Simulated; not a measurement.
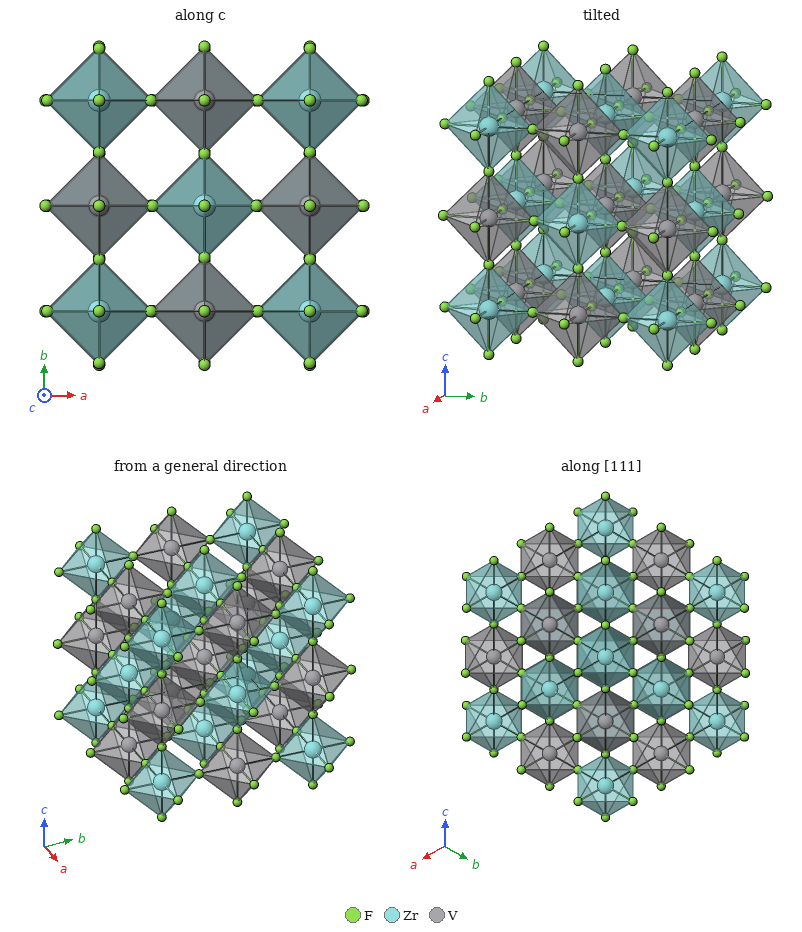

Structure drawing (polyhedral), viewed along the c axis, slightly off an axis, from a general direction and along [111]. One conventional unit cell is framed, with atoms on its boundary repeated. A few atoms beyond the faces are included.

Bond cut-offs: F–V up to 2.57 Å, F–Zr up to 2.49 Å (cut-off distances).

The composition is ZrVF6.

**What is Zr bonded to?**

Each Zr has six F in an octahedral arrangement.

**How do the bonded atoms link up through the crystal?**

The bonds build a three-dimensional framework.

**What polyhedra appear, and what do they share?**

The polyhedra are VF6 octahedra and ZrF6 octahedra; they share corners.

Shown is a structure as deposited in the Crystallography Open Database, scaled to 96.9 % of the listed volume, as it stood before any relaxation. A calculation with the program used it as input.

At this level of theory the cell isn't at rest (compressed, at 7 GPa), so its distances can differ from those at equilibrium, the more so the softer the solid.

The run behind this (8 atoms in its input) took 2.3 min on one thread (processor not recorded). The program was a development build.
